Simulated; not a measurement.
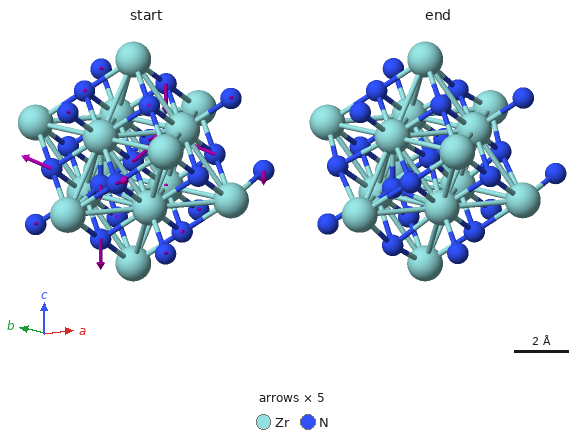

The structure of a defect cell of composition Zr8N9 before (left) and after (right) a relaxation, at one scale. The purple arrows give the displacements, magnified 5 times.

Style: ball-and-stick. Shown: the atoms within 5.0 Å of the atom that moves most (axes of the larger cell on standard axes (3 times the calculation's cell) (origin shifted)), from a free direction.

Case: N interstitial, charge +0, atoms relaxed.

These are results of DFT PBE, scalar-relativistic, plane waves, PAW, not measurements. (plane-wave cutoff 420 eV; k-point mesh 4 × 4 × 4; occupations gaussian; smearing width 0.1 eV; no spin polarisation; atoms relaxed in a fixed cell; force threshold 0.02 eV/Å; at most 60 steps)

Question: What changed between the two?

Answer: The largest moves, 0.25 Å, are those of N atoms. By element the largest moves are N 0.25 Å, Zr 0.02 Å. The cell stays as it was. Near-neighbour distances that change, for instance: N–Zr 2.297 → 2.455 Å, N–Zr 2.297 → 2.154 Å, N–Zr 1.868 → 1.999 Å, N–Zr 2.046 → 1.999 Å. Bond angles that change, for instance: Zr–N–Zr 180.0° → 170.3°, Zr–N–Zr 90.0° → 97.0°, Zr–N–Zr 90.0° → 83.4°. The energy falls by 2.734 eV per cell of the calculation in 4 accepted moves (5 points after the start). Largest force component: 3.2 eV/Å at the start, 0.0046 eV/Å at the end. 1 step only repeated the SCF at the same geometry.

Limits of the set-up: the cell has an odd number of electrons but was run without spin polarisation; the periodic images lie only 6.5 Å apart, so the values are limited by the cell's size.

Time and hardware: a run of the PBE relaxation behind this (17 atoms in its input) took 68 s of wall time on 4 threads of Intel Xeon Platinum 8581C (Emerald Rapids), with a peak memory of 1.1 GiB. Launch command: `dft run input.yaml --threads 4 --pin off --max-ram 8192MiB --backend cpu --events-out ev --progress --plain --runs-dir out`. The host was shared, so the time is rough. The program was a development build.
